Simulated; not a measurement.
## Run report: SiO₂, single-point calculation

SiO₂ (C2, 9 atoms in the cell), computed with DFT r2SCAN, scalar-relativistic, plane waves, PAW, no spin polarisation.

The structure derives from an entry of the Crystallography Open Database. It belongs to a series of runs on one base structure; here: strain +0.0150 x Voigt [0, 1, 0, 0, 0, 0], atoms carried along. Figures and captions count atoms from 1; the log counts them from 0 in places.

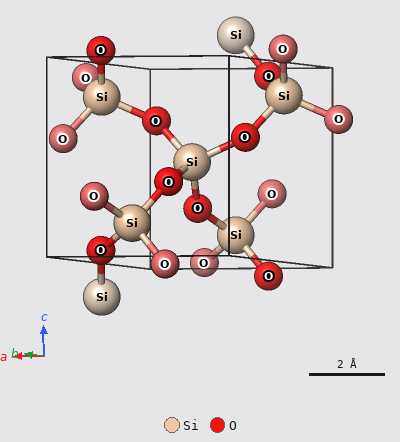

Fig. 1: The structure (ball-and-stick view of the reduced cell, seen at an oblique angle; neighbours outside the cell are drawn fainter). An atom can appear more than once, as a periodic image.

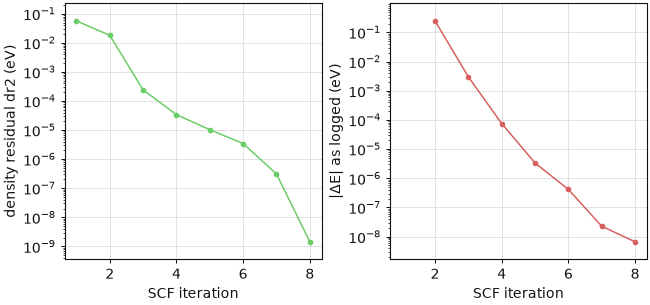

Fig. 2: Convergence of the self-consistent field: density residual dr2 and size of the energy change against the SCF iteration. The residual falls at every step.

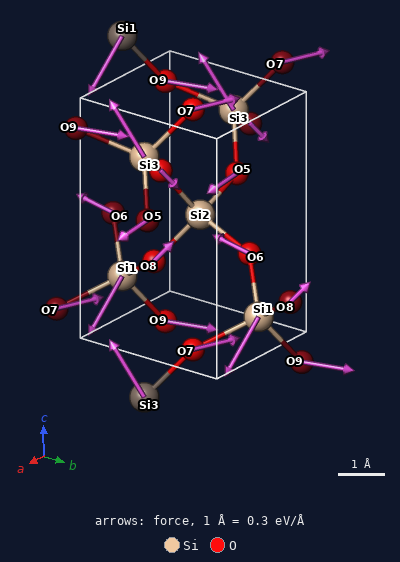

Fig. 3: Forces on the atoms as pink arrows (ball-and-stick view of the reduced cell, seen slightly off an axis; neighbours outside the cell are drawn fainter; atoms are numbered from 1 in the order of the input); the smallest are left out. The largest act on Si1, Si3 (0.46 eV/Å); O7, O9 (0.37 eV/Å); O5, O6 (0.31 eV/Å); O4, O8 (0.20 eV/Å). The geometry is not a stationary point of this energy.

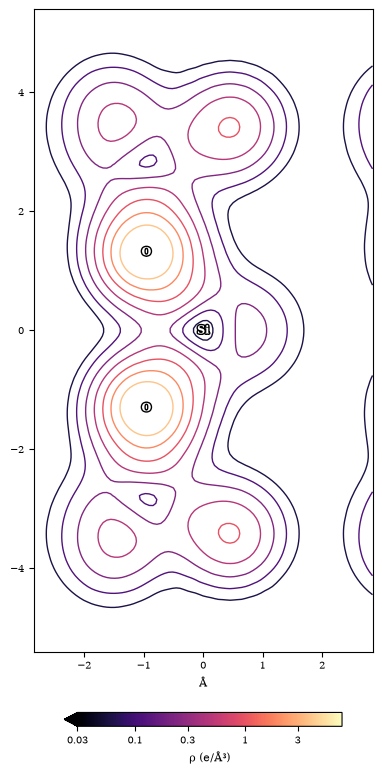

Fig. 4: Valence pseudo-density on the (101̄) plane of the conventional cell. The section cuts through Si and O sites. Si–O (1.62 Å): ρ is about 1.2 e/Å³ halfway. Away from the nuclei the density in this plane falls to 0.006 e/Å³ at its lowest. The fields are those of the smooth PAW valence density.

These pictures come from the run below.

Input
```yaml
crystal:
  lattice:
    - [4.2624514457, -2.4978153975, -2.2107e-06]
    - [4.2624514457, 2.4978153975, -2.2107e-06]
    - [-2.8077e-06, 0.0, 5.4168398371]
  atoms:
    - { symbol: Si, position: [0.4689958106, 0.000102878, 0.1666668522] }
    - { symbol: Si, position: [0.5307865864, 0.4692134136, 0.5] }
    - { symbol: Si, position: [0.999897122, 0.5310041894, 0.8333331478] }
    - { symbol: O, position: [0.2686942336, 0.5868832109, 0.7152542571] }
    - { symbol: O, position: [0.8554811275, 0.4133128605, 0.6180838212] }
    - { symbol: O, position: [0.5866871395, 0.1445188725, 0.3819161788] }
    - { symbol: O, position: [0.1443267499, 0.2689355585, 0.0486000119] }
    - { symbol: O, position: [0.4131167891, 0.7313057664, 0.2847457429] }
    - { symbol: O, position: [0.7310644415, 0.8556732501, 0.9513999881] }
basis:
  ecutwfc: 500
kpoints:
  mp_grid: { grid: [6, 6, 4] }
hamiltonian:
  xc: r2scan
scf:
  occupations: { method: gaussian, width: 0.05 }
output:
  forces: true
  stress: true
  eigenvalues: true
  write_density: true
  write_potential: true
  elf: true
  volumetric_format: npy
```

Launch command:
```bash
dft run input.yaml --threads 2 --pin off --max-ram 5120MiB --backend cpu --events-out ev --progress --plain --runs-dir out
```

The program's output
```
Engine: dft, aarch64-unknown-linux-gnu
Pseudopotentials: kind: paw
Pseudopotential: Si, paw, valence charge 4, recommended cutoff 500 eV (meta_gga), Si.paw
Pseudopotential: O, paw, valence charge 6, recommended cutoff 500 eV (meta_gga), O.paw
Functional definition: r2SCAN
  parameter k0 = 0.174
  parameter k1 = 0.065
  parameter a1 = 4.9479
  exchange = r2scan_x(k0 = k0, k1 = k1, a1 = a1)
  correlation = r2scan_c
Crystal: 9 atoms, lattice volume = 115.344 Å³
Basis set: ecut = 500 eV, 2905 PW (Γ), exchange–correlation on 160×160×160 points (64 copies of the dense FFT grid, shifted against one another)
Bands: 33, of which v1, the nominal top of the filled ones, is band 24 counted from 1 (23 counted from 0)
Symmetry: 2 space group operations
Space group: C2 (ITA 5), of the structure as read, at distance tolerance 4.9e-5 Å
k-points: 47 of 144 (time reversal used)
Non-local potential: Si, projectors of the file, l = 0: 2, l = 1: 2, l = 2: 2
Non-local potential: O, projectors of the file, l = 0: 2, l = 1: 2, l = 2: 1
PAW form: soft (Blöchl's): semilocal exchange-correlation on the pseudo side does not see the compensation charge
PAW frozen core: Si, regenerated for the run's functional (the file was generated under x = pbe(κ = 0.804, μ = 0.2195149727645171), c = pbe(β = 0.06672455060314922))
PAW frozen core: O, regenerated for the run's functional (the file was generated under x = pbe(κ = 0.804, μ = 0.2195149727645171), c = pbe(β = 0.06672455060314922))
PAW one-centre angular grid: Si, 302 points (default); XC on 160 Gauss nodes
PAW one-centre angular grid: O, 302 points (default); XC on 160 Gauss nodes
Initial density: superposition of atomic densities (neutral atoms: chi_scale 0, normalization atom), corrected by the library's trained network
Initial wavefunctions: pseudopotential atomic-orbital guess
Functional: x = r2scan, c = r2scan; τ floored in thin density (d = 2e-4 eV/Å³)
SCF iter   1: F=—  HF=-5340.019380 eV  |F-HF|=—  |Δ(HF+E_count)|=         —  Δρ=6.94e-3  dr2=5.67e-2  dr2_τ=7.58e-1  ethr=1.77e-3  ⟨swp⟩=6.9  Hψ=8517  notcnv=0  defer=43
preconditioner: auto → Resta (q_TF=auto, 2.357 Å⁻¹)  ε∞=2.8  [insulator: Δε(μ)=6.509 eV  Ē_g=18.042 eV  σ=0.050 eV  W_gap=1.00  n_scr=22 (ndim 8)  ℏωp=24.0 eV  f_vac=0.116  D(μ)=0.00/eV (n_scr^D=0)  ε∞_Penn≈2.8]
SCF iter   2: F=—  HF=-5340.265539 eV  |F-HF|=—  |Δ(HF+E_count)|=   2.46e-1  Δρ=4.67e-3  dr2=1.81e-2  dr2_τ=1.21e-3  ethr=1.18e-4  ⟨swp⟩=3.0  Hψ=3621  notcnv=0  defer=127
SCF iter   3: F=—  HF=-5340.262565 eV  |F-HF|=—  |Δ(HF+E_count)|=   2.97e-3  Δρ=5.94e-4  dr2=2.40e-4  dr2_τ=1.62e-4  ethr=3.77e-5  ⟨swp⟩=2.0  Hψ=2564  notcnv=0  defer=127
SCF iter   4: F=—  HF=-5340.262640 eV  |F-HF|=—  |Δ(HF+E_count)|=   7.49e-5  Δρ=2.34e-4  dr2=3.38e-5  dr2_τ=2.68e-6  ethr=5.01e-7  ⟨swp⟩=2.0  Hψ=2552  notcnv=0  defer=127
SCF iter   5: F=—  HF=-5340.262643 eV  |F-HF|=—  |Δ(HF+E_count)|=   3.33e-6  Δρ=9.90e-5  dr2=1.03e-5  dr2_τ=6.43e-7  ethr=7.04e-8  ⟨swp⟩=2.0  Hψ=2508  notcnv=0  defer=127
SCF iter   6: F=—  HF=-5340.262643 eV  |F-HF|=—  |Δ(HF+E_count)|=   4.15e-7  Δρ=5.58e-5  dr2=3.44e-6  dr2_τ=6.25e-8  ethr=2.15e-8  ⟨swp⟩=2.0  Hψ=2352  notcnv=0  defer=127
SCF iter   7: F=—  HF=-5340.262643 eV  |F-HF|=—  |Δ(HF+E_count)|=   2.27e-8  Δρ=1.79e-5  dr2=3.09e-7  dr2_τ=1.89e-8  ethr=7.17e-9  ⟨swp⟩=3.0  Hψ=2893  notcnv=0  defer=127
SCF iter   8: F=-5340.262643 eV  HF=-5340.262643 eV  |F-HF|=1.43e-9  |Δ(HF+E_count)|=   6.68e-9  Δρ=1.20e-6  dr2=1.44e-9  dr2_τ=1.56e-10  ethr=2.08e-10  ⟨swp⟩=16.4  Hψ=11782  notcnv=0
SCF 1 converged in 8 iterations: F = -5340.262643 eV  dr2 = 1.44e-9
  greatest PAW one-centre occupation: 0.869 electrons in one spin orbital (limit 2), on the O atom at site 5 (counted from 0), in its partial waves of l = 0
SCF converged after 8 iterations
Free energy (F): -5340.262643 eV
Harris-Foulkes:  -5340.262643 eV  (|F-HF|=1.43e-9)
Internal energy: -5340.262643 eV  (E = F + TS)
E sigma→0 (E₀):  -5340.262643 eV
Fermi energy:    5.152236 eV
--- Per-component energies (eV) ---
  E_band       = -246.835914
  E_kinetic    = 1212.434572
  E_local      = -2967.320111  (includes V_loc(G=0)·N_el)
  E_nonlocal   = 352.996477
  E_hartree    = 1068.330480
  E_xc         = -599.598236
  E_vxc        = -793.627694  (∫ρ·V_xc dr)
  E_paw        = -2525.044953  (= ΣΔE_a)
  E_vpaw       = -237.901146  (= ΣTr[D̂ρ^β])
  E_aug_tail   = 0.006370  (compensation charges beyond the density's cutoff)
  E_vtau       = 49.914013  (kinetic-family band-sum trace: ∫τ·v_τ [+ j·A + Jᵃ·Aᵃ] dr)
  E_ewald      = -1881.646298
  E_core_change = -0.420944  (= ΣΔE_core)
  E_smearing   = -0.000000  (= −TS)
  E_closure    = 0.000000  (closes the sum)
  Σ components = -5340.262643   (vs F -5340.262643, Δ=0.00e0)
--- Forces (eV/Å), atoms counted from 1 ---
  atom   1  Si    -0.03926421     0.23129109    -0.39424876
  atom   2  Si     0.00000000     0.02473866    -0.00000000
  atom   3  Si     0.03926421     0.23129109     0.39424876
  atom   4  O      0.04428479    -0.13255513    -0.14666952
  atom   5  O     -0.19241496     0.22616993    -0.09048282
  atom   6  O      0.19241496     0.22616993     0.09048282
  atom   7  O      0.15334452    -0.33727622     0.03426972
  atom   8  O     -0.04428479    -0.13255513     0.14666952
  atom   9  O     -0.15334452    -0.33727622    -0.03426972
  max |Σ_I F_I| component: 1.99e-6 eV/Å
--- Stress (GPa, compression-positive) ---
       -1.345594       0.000000       0.266291
        0.000000      -5.107879       0.000000
        0.266303       0.000000      -2.162884
  P = ⅓ Tr σ = -2.8721 GPa (-28.721 kbar)
--- Band table (eV; the first three rows and the last of 47) ---
  k-point 0: bands = ["-18.3823", "-16.9502", "-16.8419", "-16.3226", "-16.3222", "-16.2144", "-6.3894", "-6.2997", "-3.5105", "-3.5096", "-3.3240", "-3.3006", "-1.0365", "-0.9737", "-0.7984", "-0.5326", "0.4082", "0.4612", "0.4852", "0.8766", "0.9304", "1.1831", "1.6049", "1.6223", "8.3925", "11.8758", "11.9606", "12.4005", "12.4037", "13.6572", "14.3487", "14.9896", "15.3891"]
  k-point 1: bands = ["-18.2634", "-17.4321", "-16.4655", "-16.3241", "-16.3210", "-16.2116", "-7.1268", "-5.3124", "-3.7451", "-3.6211", "-3.5495", "-2.9375", "-1.0883", "-0.7677", "-0.7182", "-0.3485", "0.1789", "0.3131", "0.4156", "0.4616", "0.8281", "1.3412", "1.6966", "1.8137", "9.0012", "11.7087", "11.8287", "11.8932", "12.9058", "13.5478", "13.8777", "14.8525", "14.8952"]
  k-point 2: bands = ["-17.9666", "-17.8808", "-16.3276", "-16.3207", "-16.2967", "-16.2090", "-7.4184", "-4.3823", "-4.3186", "-3.7177", "-3.6625", "-2.7352", "-0.8386", "-0.7883", "-0.6878", "-0.0988", "-0.0754", "0.0833", "0.1111", "0.4389", "0.6906", "1.6582", "1.6923", "1.8255", "10.3577", "10.4190", "11.6403", "12.4178", "12.5311", "13.3120", "14.2281", "14.2935", "14.5134"]
  k-point 46: bands = ["-17.7915", "-17.4406", "-17.0204", "-16.4085", "-16.3184", "-16.2306", "-6.2940", "-5.4146", "-4.5504", "-3.3617", "-3.1313", "-3.0060", "-1.2906", "-1.2561", "-0.5305", "-0.1717", "-0.1537", "0.3558", "0.6037", "0.7794", "1.0171", "1.0957", "1.3217", "1.7358", "11.4157", "12.0004", "12.1679", "12.3859", "12.7298", "13.2347", "13.4395", "13.9061", "14.1758"]
```

Results in brief

```json
{"quantity": "outcome", "value": "converged"}
{"quantity": "space group (tolerance 0.01 Å)", "value": "C2 (5)"}
{"quantity": "electrons treated", "value": "48"}
{"quantity": "free energy", "value": "−5340.2626 eV"}
{"quantity": "Fermi energy", "value": "5.152 eV"}
{"quantity": "gap on the k-point mesh", "value": "6.48 eV"}
{"quantity": "pressure", "value": "−2.87 GPa"}
{"quantity": "largest force (length of the vector)", "value": "0.459 eV/Å"}
{"quantity": "hardware", "value": "2 threads of Arm Neoverse V2, 24 GiB of memory available, shared host"}
{"quantity": "wall time", "value": "27 s (CPU time 55 s)"}
{"quantity": "peak memory", "value": "0.63 GiB"}
```
